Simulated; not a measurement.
# HfRu (P1): convergence with wavefunction cutoff

Aim: find how far wavefunction cutoff must go before the results for HfRu settle, at PBE. This setting moves, with any that are tied to it; all else stays.

All numbers are computed with an electronic-structure code; they aren't measurements. Logs are shortened: lines on timing, memory, paths and dates and some standing lists are left out, and cuts for length are marked.

## Step 1: The cell of the first run

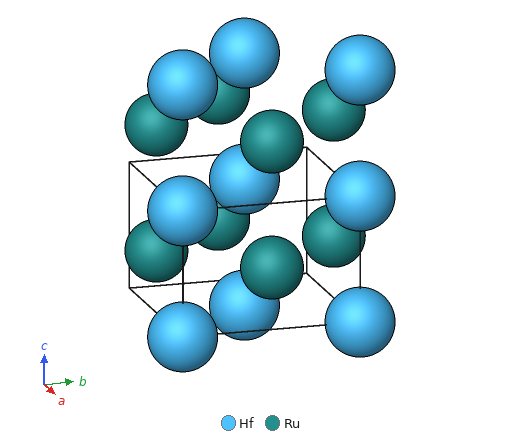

The structure, seen slightly off an axis (hafnium blue, ruthenium teal).

The cell isn't the ideal one: atoms moved at random, drawn with an rms of 0.05 Å.

## Step 2: With wavefunction cutoff 400 eV

input.yaml reads:

```yaml
crystal:
  lattice:
    - [3.233, 0.0, 0.0]
    - [0.0, 3.233, 0.0]
    - [0.0, 0.0, 3.233]
  atoms:
    - { symbol: Hf, position: [-0.005279, -0.01073, 0.013703] }
    - { symbol: Ru, position: [0.491722, 0.502625, 0.499547] }
hamiltonian:
  xc: pbe
  pseudopotentials: { kind: nc, accuracy: standard }
kpoints:
  mp_grid: { grid: [6, 6, 6] }
scf:
  occupations: { method: fermi_dirac, width: 0.05 }
output:
  forces: true
  stress: true
  eigenvalues: true
basis:
  ecutwfc: "400 eV"
```

Potentials or basis: PseudoDojo standard (PBE files).

Launch:

```
$ dft run input.yaml --threads 2 --pin off --max-ram 5632MiB --backend cpu --events-out ev --progress --plain --runs-dir out
```

Wall time 7.7 s (2 threads of Intel Xeon at 2.50GHz (Skylake/Cascade Lake), shared host); peak memory 0.32 GiB.

What came out:

```
Free energy            : -4271.3460 eV
Pressure               : 2.6 GPa
Largest force          : 0.396 eV/Å
Band gap on the k mesh : none (metal or under the smearing width)
```

## Step 3: With wavefunction cutoff 500 eV

Changes to input.yaml since step 2:

```diff
@@ -20,2 +20,2 @@
 basis:
-  ecutwfc: "400 eV"
+  ecutwfc: "500 eV"
```

Potentials or basis: PseudoDojo standard (PBE files).

Launch:

```
$ dft run input.yaml --threads 2 --pin off --max-ram 5632MiB --backend cpu --events-out ev --progress --plain --runs-dir out
```

Run time: 10 s. Hardware: 2 threads of Intel Xeon at 2.50GHz (Skylake/Cascade Lake), shared host; peak memory 0.34 GiB.

Results:

- Free energy: -4280.5251 eV
- Pressure: 3.9 GPa
- Largest force: 0.433 eV/Å
- Band gap on the k mesh: none (metal or under the smearing width)

## Step 4: With wavefunction cutoff 600 eV

Changes to input.yaml since step 3:

```diff
@@ -20,2 +20,2 @@
 basis:
-  ecutwfc: "500 eV"
+  ecutwfc: "600 eV"
```

Launch:

```
$ dft run input.yaml --threads 2 --pin off --max-ram 5632MiB --backend cpu --events-out ev --progress --plain --runs-dir out
```

It took 15 s on 2 threads of Intel Xeon at 2.50GHz (Skylake/Cascade Lake), shared host; peak memory 0.36 GiB.

What came out:

- Free energy: -4284.6002 eV
- Pressure: 3.2 GPa
- Largest force: 0.394 eV/Å
- Band gap on the k mesh: none (metal or under the smearing width)

## Step 5: With wavefunction cutoff 700 eV

Changes to input.yaml since step 4:

```diff
@@ -20,2 +20,2 @@
 basis:
-  ecutwfc: "600 eV"
+  ecutwfc: "700 eV"
```

Launch:

```
$ dft run input.yaml --threads 2 --pin off --max-ram 5632MiB --backend cpu --events-out ev --progress --plain --runs-dir out
```

Wall time 16 s (2 threads of Intel Xeon at 2.50GHz (Skylake/Cascade Lake), shared host); peak memory 0.38 GiB.

What came out:

```yaml
Free_energy: -4286.2812 eV
Pressure: 3.6 GPa
Largest_force: 0.399 eV/Å
Band_gap_on_the_k_mesh: none (metal or under the smearing width)
```

## Step 6: With wavefunction cutoff 850 eV

Changes to input.yaml since step 5:

```diff
@@ -20,2 +20,2 @@
 basis:
-  ecutwfc: "700 eV"
+  ecutwfc: "850 eV"
```

Potentials or basis: PseudoDojo standard (PBE files).

Launch:

```
$ dft run input.yaml --threads 2 --pin off --max-ram 5632MiB --backend cpu --events-out ev --progress --plain --runs-dir out
```

Run time: 20 s. Hardware: 2 threads of Intel Xeon at 2.50GHz (Skylake/Cascade Lake), shared host; peak memory 0.42 GiB.

Results (log left out):

- Free energy: -4287.0332 eV
- Pressure: 3.4 GPa
- Largest force: 0.400 eV/Å
- Band gap on the k mesh: none (metal or under the smearing width)

## Step 7: With wavefunction cutoff 1000 eV

Changes to input.yaml since step 6:

```diff
@@ -20,2 +20,2 @@
 basis:
-  ecutwfc: "850 eV"
+  ecutwfc: "1000 eV"
```

Launch:

```
$ dft run input.yaml --threads 2 --pin off --max-ram 5632MiB --backend cpu --events-out ev --progress --plain --runs-dir out
```

Run time: 26 s. Hardware: 2 threads of Intel Xeon at 2.50GHz (Skylake/Cascade Lake), shared host; peak memory 0.46 GiB.

The run converged. Its results:

```
Free energy            : -4287.1558 eV
Pressure               : 3.4 GPa
Largest force          : 0.400 eV/Å
Band gap on the k mesh : none (metal or under the smearing width)
```

## Step 8: With wavefunction cutoff 1200 eV

Changes to input.yaml since step 7:

```diff
@@ -20,2 +20,2 @@
 basis:
-  ecutwfc: "1000 eV"
+  ecutwfc: "1200 eV"
```

Launch:

```
$ dft run input.yaml --threads 2 --pin off --max-ram 5632MiB --backend cpu --events-out ev --progress --plain --runs-dir out
```

It took 37 s on 2 threads of Intel Xeon at 2.50GHz (Skylake/Cascade Lake), shared host; peak memory 0.46 GiB.

It converged, with:

```yaml
Free_energy: -4287.1661 eV
Pressure: 3.4 GPa
Largest_force: 0.400 eV/Å
Band_gap_on_the_k_mesh: none (metal or under the smearing width)
```

## Step 9: With wavefunction cutoff 1400 eV

Changes to input.yaml since step 8:

```diff
@@ -20,2 +20,2 @@
 basis:
-  ecutwfc: "1200 eV"
+  ecutwfc: "1400 eV"
```

Potentials or basis: PseudoDojo standard (PBE files).

Launch:

```
$ dft run input.yaml --threads 2 --pin off --max-ram 5632MiB --backend cpu --events-out ev --progress --plain --runs-dir out
```

Wall time 43 s (2 threads of Intel Xeon at 2.50GHz (Skylake/Cascade Lake), shared host); peak memory 0.51 GiB.

Results (log left out):

```yaml
Free_energy: -4287.1668 eV
Pressure: 3.4 GPa
Largest_force: 0.400 eV/Å
Band_gap_on_the_k_mesh: none (metal or under the smearing width)
```

## Step 10: With wavefunction cutoff 1700 eV

Changes to input.yaml since step 9:

```diff
@@ -20,2 +20,2 @@
 basis:
-  ecutwfc: "1400 eV"
+  ecutwfc: "1700 eV"
```

Potentials or basis: PseudoDojo standard (PBE files).

Launch:

```
$ dft run input.yaml --threads 2 --pin off --max-ram 5632MiB --backend cpu --events-out ev --progress --plain --runs-dir out
```

Log:

```text
Warning: RAYON_NUM_THREADS=2 ignored (pool sized by the plan → 2); use --threads N
Engine: dft, x86_64-unknown-linux-gnu
Pseudopotentials: kind: nc
Pseudopotential: Hf, nc, valence charge 12, recommended cutoff 789.130201 eV (normal), Hf.nc.paw (PseudoDojo's, or run here from an input of PseudoDojo's; its table is named by hamiltonian.pseudopotentials.accuracy)
Pseudopotential: Ru, nc, valence charge 16, recommended cutoff 1142.878222 eV (normal), Ru.nc.paw (PseudoDojo's, or run here from an input of PseudoDojo's; its table is named by hamiltonian.pseudopotentials.accuracy)
Functional definition: PBE
  parameter kappa = 0.804
  parameter beta = 0.06672455060314922
  exchange = pbe_x(kappa = kappa, mu = beta*pi^2/3)
  correlation = pbe_c(beta = beta)
Crystal: 2 atoms, lattice volume = 33.792 Å³
Basis set: ecut = 1700 eV, 5449 PW (Γ), exchange–correlation on 90×90×90 points (8 copies of the dense FFT grid, shifted against one another)
Bands: 18, of which v1, the nominal top of the filled ones, is band 14 counted from 1 (13 counted from 0)
Symmetry: 1 space group operations
Space group: P1 (ITA 1), of the structure as read, at distance tolerance 3.2e-5 Å
k-points: 112 of 216 (time reversal used)
Non-local potential: Hf, projectors of the file, l = 0: 2, l = 1: 2, l = 2: 2, l = 3: 2
Non-local potential: Ru, projectors of the file, l = 0: 2, l = 1: 2, l = 2: 2
Initial density: superposition of atomic densities (chi_scale 0.1, normalization cell, long waves kept (reshape's long-wave potential 0.00 eV rms))
Initial wavefunctions: pseudopotential atomic-orbital guess
Functional: x = pbe(κ = 0.804, μ = 0.2195149727645171), c = pbe(β = 0.06672455060314922)
SCF iter   1: F=—  HF=-4291.279357 eV  |F-HF|=—  |Δ(HF+E_count)|=         —  Δρ=2.38e-1  dr2=3.02e1  ethr=3.10e-3  ⟨swp⟩=6.7  Hψ=10719  notcnv=0
preconditioner: auto → none  [metal: Δε(μ)=0.113 eV  Ē_g=5.129 eV  σ=0.050 eV  W_gap=0.43  n_scr=6 (ndim 8)  ℏωp=22.1 eV  f_vac=0.000  D(μ)=0.47/eV (n_scr^D=0)  sad-step TF]
SCF iter   2: F=—  HF=-4287.777428 eV  |F-HF|=—  |Δ(HF+E_count)|=    3.50e0  Δρ=9.17e-2  dr2=4.14e0  ethr=3.10e-3  ⟨swp⟩=5.5  Hψ=6622  notcnv=0  defer=6
SCF iter   3: F=—  HF=-4287.179462 eV  |F-HF|=—  |Δ(HF+E_count)|=   5.98e-1  Δρ=2.55e-2  dr2=8.26e-2  ethr=3.10e-3  ⟨swp⟩=3.1  Hψ=4171  notcnv=0
SCF iter   4: F=—  HF=-4287.211954 eV  |F-HF|=—  |Δ(HF+E_count)|=   3.25e-2  Δρ=1.78e-2  dr2=1.33e-1  ethr=2.95e-4  ⟨swp⟩=4.2  Hψ=5304  notcnv=0  defer=1
SCF iter   5: F=—  HF=-4287.171670 eV  |F-HF|=—  |Δ(HF+E_count)|=   4.03e-2  Δρ=7.23e-3  dr2=1.17e-2  ethr=2.95e-4  ⟨swp⟩=3.7  Hψ=3846  notcnv=0  defer=1
SCF iter   6: F=—  HF=-4287.167656 eV  |F-HF|=—  |Δ(HF+E_count)|=   4.01e-3  Δρ=1.52e-3  dr2=5.29e-4  ethr=4.17e-5  ⟨swp⟩=3.0  Hψ=4259  notcnv=0  defer=1
SCF iter   7: F=—  HF=-4287.167551 eV  |F-HF|=—  |Δ(HF+E_count)|=   1.05e-4  Δρ=1.03e-3  dr2=2.37e-4  ethr=1.89e-6  ⟨swp⟩=2.5  Hψ=3057  notcnv=0
SCF iter   8: F=—  HF=-4287.167475 eV  |F-HF|=—  |Δ(HF+E_count)|=   7.56e-5  Δρ=3.85e-5  dr2=2.78e-7  ethr=8.46e-7  ⟨swp⟩=2.9  Hψ=3884  notcnv=0
SCF iter   9: F=—  HF=-4287.167413 eV  |F-HF|=—  |Δ(HF+E_count)|=   6.24e-5  Δρ=6.64e-6  dr2=5.76e-9  ethr=3.57e-10  ⟨swp⟩=11.2  Hψ=13654  notcnv=0
SCF iter  10: F=-4287.167413 eV  HF=-4287.167413 eV  |F-HF|=9.82e-11  |Δ(HF+E_count)|=  9.65e-10  Δρ=1.32e-6  dr2=2.08e-10  ethr=2.06e-11  ⟨swp⟩=3.1  Hψ=8328  notcnv=0
SCF 1 converged in 10 iterations: F = -4287.167413 eV  dr2 = 2.08e-10
SCF converged after 10 iterations
Free energy (F): -4287.167413 eV
Harris-Foulkes:  -4287.167413 eV  (|F-HF|=9.82e-11)
Internal energy: -4287.159495 eV  (E = F + TS)
E sigma→0 (E₀):  -4287.163454 eV
Entropy (-TS):   -0.007918 eV (-3.959 meV/atom)
Fermi energy:    19.441267 eV
--- Per-component energies (eV) ---
  E_band       = -202.314453
  E_kinetic    = 1284.856619
  E_local      = -2440.952203  (includes V_loc(G=0)·N_el)
  E_nonlocal   = 285.386821
  E_hartree    = 650.073725
  E_xc         = -853.995050
  E_vxc        = -631.753435  (∫ρ·V_xc dr)
  E_ewald      = -3212.529406
  E_smearing   = -0.007918  (= −TS)
  E_closure    = -0.000000  (closes the sum)
  Σ components = -4287.167413   (vs F -4287.167413, Δ=0.00e0)
--- Forces (eV/Å), atoms counted from 1 ---
  atom   1  Hf    -0.06107133     0.27126531    -0.28744720
  atom   2  Ru     0.06107834    -0.27128724     0.28746627
  max |Σ_I F_I| component: 2.19e-5 eV/Å
--- Stress (GPa, compression-positive) ---
        3.493095      -0.024063       0.025466
       -0.024063       3.403342      -0.111987
        0.025466      -0.111987       3.391637
  P = ⅓ Tr σ = 3.4294 GPa (34.294 kbar)
--- Band table (eV; the first three rows and the last of 112) ---
  k-point 0: bands = ["-53.2719", "-42.5849", "-23.2624", "-23.2615", "-23.2604", "-11.0990", "-11.0984", "-11.0981", "11.4900", "14.4318", "14.4407", "17.7102", "17.7280", "17.7288", "21.4379", "21.4633", "25.0142", "25.0154"]
  k-point 1: bands = ["-53.2704", "-42.5815", "-23.2810", "-23.2588", "-23.2583", "-11.2007", "-11.0962", "-11.0958", "12.0826", "14.7123", "14.8545", "17.6565", "17.6660", "17.8728", "20.8105", "21.6192", "23.3237", "23.3368"]
  k-point 2: bands = ["-53.2675", "-42.5748", "-23.3201", "-23.2530", "-23.2526", "-11.3990", "-11.0913", "-11.0910", "13.6138", "15.4643", "15.6118", "17.5804", "17.5813", "18.2201", "19.4183", "21.2799", "21.5472", "21.5622"]
  k-point 111: bands = ["-53.2555", "-42.5387", "-23.3292", "-23.3283", "-23.3270", "-11.4156", "-11.4150", "-11.4147", "16.3796", "16.3807", "16.3810", "17.5486", "17.5564", "17.5619", "19.4485", "19.4489", "25.6578", "25.6585"]
```

It took 50 s on 2 threads of Intel Xeon at 2.50GHz (Skylake/Cascade Lake), shared host; peak memory 0.62 GiB.

What came out:

```yaml
Free_energy: -4287.1674 eV
Pressure: 3.4 GPa
Largest_force: 0.400 eV/Å
Band_gap_on_the_k_mesh: none (metal or under the smearing width)
```

## Step 11: Result

```csv
wavefunction cutoff,"energy less the tightest run, at zero smearing (meV/atom)",pressure (GPa),largest force (eV/Å),SCF cycles,CPU time (s),peak memory (GiB)
400 eV,7910.92,2.61,0.396,10,12,0.32
500 eV,3321.05,3.91,0.433,10,17,0.34
600 eV,1283.59,3.20,0.394,10,24,0.36
700 eV,443.06,3.62,0.399,10,28,0.38
850 eV,67.09,3.43,0.400,10,37,0.42
1000 eV,5.82,3.42,0.400,10,49,0.46
1200 eV,0.67,3.43,0.400,10,66,0.46
1400 eV,0.30,3.43,0.400,10,78,0.51
1700 eV,0.00,3.43,0.400,10,96,0.62
```

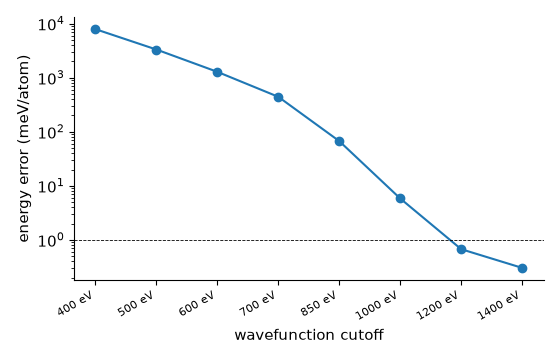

Size of the energy error against the tightest run, which is left out; errors under 0.01 meV/atom are drawn at 0.01, and the dashed line marks 1 meV/atom.

Against the tightest run, the energy stays within 1 meV/atom from 1200 eV on; the pressure stays within 0.1 GPa from 850 eV on; the largest force stays within 0.005 eV/Å from 700 eV on. The tightest run that finished is the yardstick and may itself not be fully converged.
